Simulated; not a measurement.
# LaGe3Rh: elastic constants

The task, for LaGe3Rh: relax the cell, tighten the relaxation for response calculations and get the elastic tensor.

Method: DFT PBEsol, scalar-relativistic, plane waves, PAW.

**What was measured.**

“Discovery of Superconductivity and Electron-Phonon Drag in the Non-Centrosymmetric Weyl Semimetal LaRhGe3”, 2023, arxiv:2311.11402 reports, for a bulk crystal of LaGe3Rh: debye temperature 341 ± 10 K.

The runs below are set against these values where they give the same quantity.

## (1) The system as given

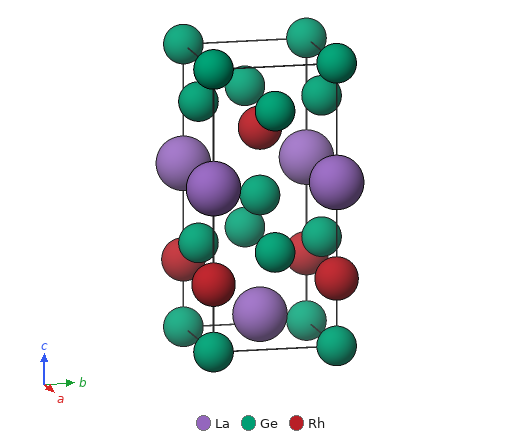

Start, viewed slightly off an axis; lanthanum purple, germanium teal, rhodium red. Atoms on the faces are drawn again on the opposite ones. The cell drawn here is the conventional one.

As a file:

```cif
data_structure
_symmetry_space_group_name_H-M 'I4mm'
_symmetry_Int_Tables_number 107
_cell_length_a 4.4322
_cell_length_b 4.4322
_cell_length_c 10.1013
_cell_angle_alpha 90.000
_cell_angle_beta 90.000
_cell_angle_gamma 90.000
_cell_volume 198.43
loop_
_atom_site_label
_atom_site_type_symbol
_atom_site_symmetry_multiplicity
_atom_site_Wyckoff_symbol
_atom_site_fract_x
_atom_site_fract_y
_atom_site_fract_z
_atom_site_occupancy
La1 La 2 a 0.50000 0.50000 0.07868 1
Ge1 Ge 4 b 0.50000 0.00000 0.34193 1
Ge2 Ge 2 a 0.00000 0.00000 0.00038 1
Rh1 Rh 2 a 0.00000 0.00000 0.23888 1
```

Source of the structure: the Materials Project (structure only).

## (2) A first look at the start

The input, input.yaml:

```yaml
crystal:
  lattice:
    - [-2.2160949951, 2.2160949951, 5.0506525313]
    - [2.2160949951, -2.2160949951, 5.0506525313]
    - [2.2160949951, 2.2160949951, -5.0506525313]
  atoms:
    - { symbol: La, position: [0.57868442, 0.57868442, 0.0] }
    - { symbol: Ge, position: [0.34192515, 0.84192515, 0.5] }
    - { symbol: Ge, position: [0.84192515, 0.34192515, 0.5] }
    - { symbol: Ge, position: [0.00037862, 0.00037862, 0.0] }
    - { symbol: Rh, position: [0.23887923, 0.23887923, 0.0] }
basis:
  ecutwfc: 420
kpoints:
  mp_grid: { grid: [6, 6, 6] }
hamiltonian:
  xc: pbesol
scf:
  occupations: { method: gaussian, width: 0.1 }
output:
  forces: true
  stress: true
  eigenvalues: true
```

Run with:

```
dft run input.yaml --threads 2 --pin off --max-ram 5120MiB --backend cpu --events-out ev --progress --plain --runs-dir out
```

Log, shortened:

```text
Warning: RAYON_NUM_THREADS=2 ignored (pool sized by the plan → 2); use --threads N
[...]
Pseudopotentials: kind: paw
Pseudopotential: La, paw, valence charge 11, recommended cutoff 420 eV (normal), La.paw
Pseudopotential: Ge, paw, valence charge 14, recommended cutoff 420 eV (normal), Ge.paw
Pseudopotential: Rh, paw, valence charge 17, recommended cutoff 420 eV (normal), Rh.paw
Functional definition: PBEsol
[...]
Crystal: 5 atoms, lattice volume = 99.217 Å³
Basis set: ecut = 420 eV, 1961 PW (Γ), exchange–correlation on 80×80×80 points (8 copies of the dense FFT grid, shifted against one another)
Bands: 42, of which v1, the nominal top of the filled ones, is band 35 counted from 1 (34 counted from 0)
[...]
SCF converged after 8 iterations
Free energy (F): -25264.567307 eV
[...]
E sigma→0 (E₀):  -25264.562417 eV
Entropy (-TS):   -0.009780 eV (-1.956 meV/atom)
Fermi energy:    13.547085 eV
[...]
--- Forces (eV/Å), atoms counted from 1 ---
  atom   1  La     0.00000000     0.00000000     0.03856123
  atom   2  Ge    -0.00000000     0.00000000    -0.12325585
  atom   3  Ge     0.00000000     0.00000000    -0.12325585
  atom   4  Ge     0.00000000    -0.00000000     0.15818081
  atom   5  Rh     0.00000000     0.00000000     0.04980719
[...]
--- Stress (GPa, compression-positive) ---
       -2.648581       0.000000      -0.000000
        0.000000      -2.648581      -0.000000
       -0.000000      -0.000000      -2.357914
  P = ⅓ Tr σ = -2.5517 GPa (-25.517 kbar)
--- Band table (eV; the first three rows and the last of 30) ---
[...]
```

Wall time 7.9 s (2 threads of Arm Neoverse V1, shared host); peak memory 0.42 GiB.

From the probe: pressure -2.6 GPa, largest force 0.16 eV/Å, gap on this mesh none (metal). By this gap the next run takes a mesh of 12×12×12.

(Continued in part 2 of 4.)
